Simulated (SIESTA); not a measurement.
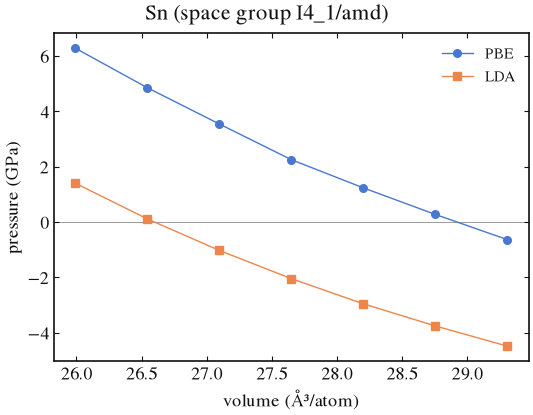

The figure shows the pressure against volume, with one curve for each functional, for Sn (space group I4_1/amd).

Method: DFT in numerical atomic orbitals with pseudopotentials, no spin polarisation; energies at scaled volumes of the given cell, shape and fractions fixed, counted from the fit's minimum, third-order Birch-Murnaghan fit (SIESTA 5.4.2). All runs: no spin polarisation.

```csv
setting,value
k mesh,9×9×9
occupations,Fermi–Dirac
smearing width,0.05 eV
potentials,"PseudoDojo 0.4 standard, converted to PSML, two zetas on semicore shells"
```

Order the curves by fitted equilibrium volume, smallest first.

Answer. LDA 26.593, PBE 28.908 Å³/atom.

Order the curves by fitted bulk modulus, smallest first.

Answer. PBE 46.5, LDA 57.8 GPa.

For PBE: what does the pressure do across the range?

Answer. It falls from 6.28 GPa at volume 25.99 Å³/atom to −0.64 GPa at 29.31 Å³/atom, and changes sign near 28.92 Å³/atom.

For LDA: read off the course of the pressure.

Answer. It falls from 1.40 GPa at volume 25.99 Å³/atom to −4.49 GPa at 29.31 Å³/atom, and changes sign near 26.60 Å³/atom.

Caveats: mulliken charges mean little with such far-reaching orbitals; the atomic fractions, and in a volume scan the shape, are frozen while scaling, which makes layered, chain and framework solids too stiff.

Wall-clock times with 2 atoms in the input: LDA single point (7 runs), 75 to 91 s each; PBE single point (7 runs), 4.3 to 5.7 min each; LDA equation of state, 9.7 min; PBE equation of state, 34 min. They ran on one thread of Arm Neoverse V1 or Intel Xeon at 2.5 GHz (Skylake/Cascade Lake). This isn't a like-for-like benchmark. The hosts were shared with other jobs, which can slow a run.
